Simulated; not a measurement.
Run report: BaGe2S5, field-gradient calculation (part 3 of 3)

Continued. System: BaGe2S5 (Fd-3m, 32 atoms in the cell). Method: DFT, PBE, plane waves, PAW, spin-polarised; cutoff 420 eV, 4×4×4 k-mesh, Fermi–Dirac smearing of 0.02 eV, collinear spins. The structure derives from an entry of the Crystallography Open Database. Some settings of this run were made unusual or wrong on purpose.

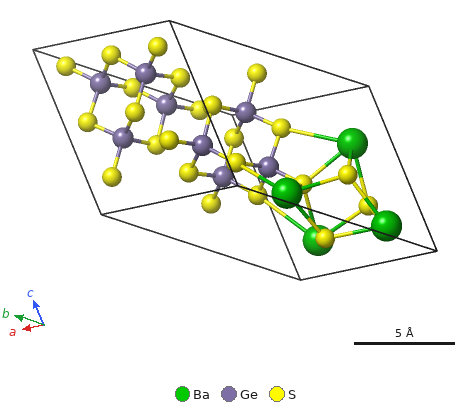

Figure 1. The structure as given in the input (ball-and-stick view of the cell of the calculation, seen at an oblique angle).

File populations.tsv, continued
```
10	Ge	0_4S	-	0.599715	0.599715
10	Ge	1_4P	-	1.099047	1.099047
10	Ge	2_3D	-	4.998489	4.998489
11	Ge	0_4S	-	0.599715	0.599715
11	Ge	1_4P	-	1.099047	1.099047
11	Ge	2_3D	-	4.998489	4.998489
12	S	0_3S	-	0.894675	0.894675
12	S	1_3P	-	2.462036	2.462036
13	S	0_3S	-	0.894675	0.894675
13	S	1_3P	-	2.462036	2.462036
14	S	0_3S	-	0.894675	0.894675
14	S	1_3P	-	2.462036	2.462036
15	S	0_3S	-	0.894675	0.894675
15	S	1_3P	-	2.462036	2.462036
16	S	0_3S	-	0.894675	0.894675
16	S	1_3P	-	2.462036	2.462036
17	S	0_3S	-	0.894675	0.894675
17	S	1_3P	-	2.462036	2.462036
18	S	0_3S	-	0.894675	0.894675
18	S	1_3P	-	2.462036	2.462036
19	S	0_3S	-	0.894675	0.894675
19	S	1_3P	-	2.462036	2.462036
20	S	0_3S	-	0.860752	0.860752
20	S	1_3P	-	2.287825	2.287825
21	S	0_3S	-	0.860752	0.860752
21	S	1_3P	-	2.287825	2.287825
22	S	0_3S	-	0.860752	0.860752
22	S	1_3P	-	2.287825	2.287825
23	S	0_3S	-	0.860752	0.860752
23	S	1_3P	-	2.287825	2.287825
24	S	0_3S	-	0.860752	0.860752
24	S	1_3P	-	2.287825	2.287825
25	S	0_3S	-	0.860752	0.860752
25	S	1_3P	-	2.287825	2.287825
26	S	0_3S	-	0.860752	0.860752
26	S	1_3P	-	2.287825	2.287825
27	S	0_3S	-	0.860752	0.860752
27	S	1_3P	-	2.287825	2.287825
28	S	0_3S	-	0.860752	0.860752
28	S	1_3P	-	2.287825	2.287825
29	S	0_3S	-	0.860752	0.860752
29	S	1_3P	-	2.287825	2.287825
30	S	0_3S	-	0.860752	0.860752
30	S	1_3P	-	2.287825	2.287825
31	S	0_3S	-	0.860752	0.860752
31	S	1_3P	-	2.287825	2.287825
```

Outcome

- outcome: converged
- space group (tolerance 0.01 Å): Fd-3m (227)
- electrons treated: 272
- free energy: −76225.7917 eV
- Fermi energy: 6.009 eV
- gap on the k-point mesh: 2.12 eV
- net moment of the cell: 0.00 μB
- integrated absolute moment: 0.00 μB
- pressure: 3.19 GPa
- field gradient V_zz (10²¹ V/m²): Ba −13.67, Ba −13.67, Ba −13.67, Ba −13.67, Ge −2.76, Ge −2.76, Ge −2.76, Ge −2.76 (the first 8 of 32 sites)
- largest force (length of the vector): 0.776 eV/Å
- hardware: 1 thread of Arm Neoverse V2, 24 GiB of memory available, shared host
- wall time: 5.9 min
- peak memory: 2.3 GiB

Remarks

A setting was made wrong on purpose: a spin that needn't suit the system (`magnetization`). It hardly changed the energy here: the run converged to that of the sound run within 1 meV per atom. The program warns: the field gradients leave out spin–orbit coupling; starting moments were lost or changed.
